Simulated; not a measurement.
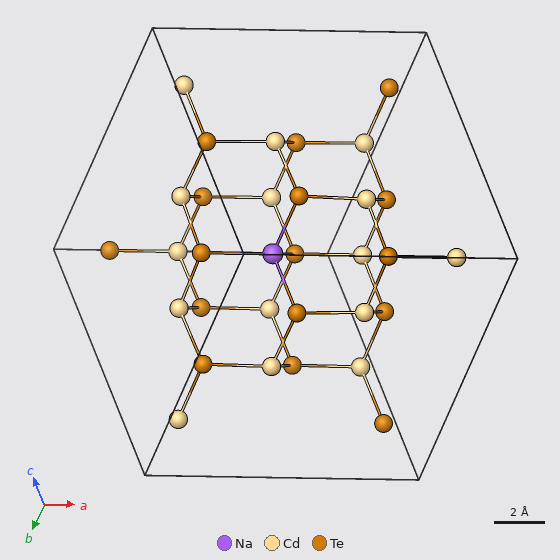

Crystal structure, ball-and-stick style, seen from a general direction. The parallelepiped is the supercell. The host is CdTe, in a cell of 32 sites, and the cell is neutral.

### Name the defect and give its surroundings.

Sodium on a cadmium site (a substitutional impurity). It is bonded to four Te in a tetrahedral arrangement at about 2.9 Å.

All computed values are from DFT LDA, scalar-relativistic, plane waves, PAW. Settings: a cutoff energy of 420 eV, k-grid 2×2×2, Gaussian smearing of 0.01 eV, collinear spins.

### Does the defective cell carry a moment?

Yes, 1.0 μB in the cell.

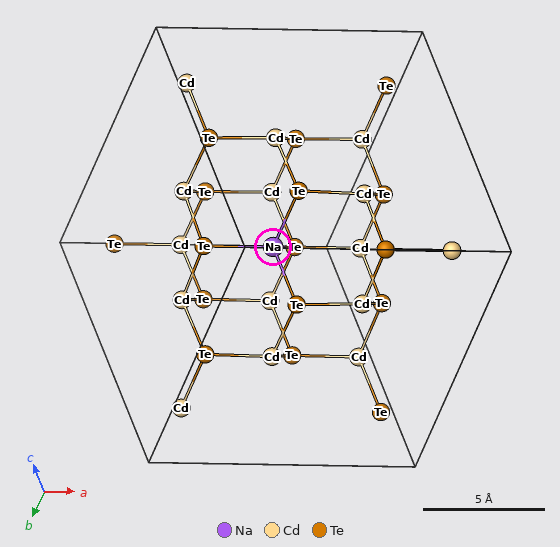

The same cell with a ring at the defect's site.

The atoms were relaxed in the host's cell with DFT LDA, scalar-relativistic, plane waves, PAW.

Run time: the LDA relaxation behind this (32 atoms in its input) needed 18 min of wall time on 4 threads of Intel Xeon at 2.7 GHz, with a peak memory of 6.5 GiB. The machine was shared, and the program was a development build.
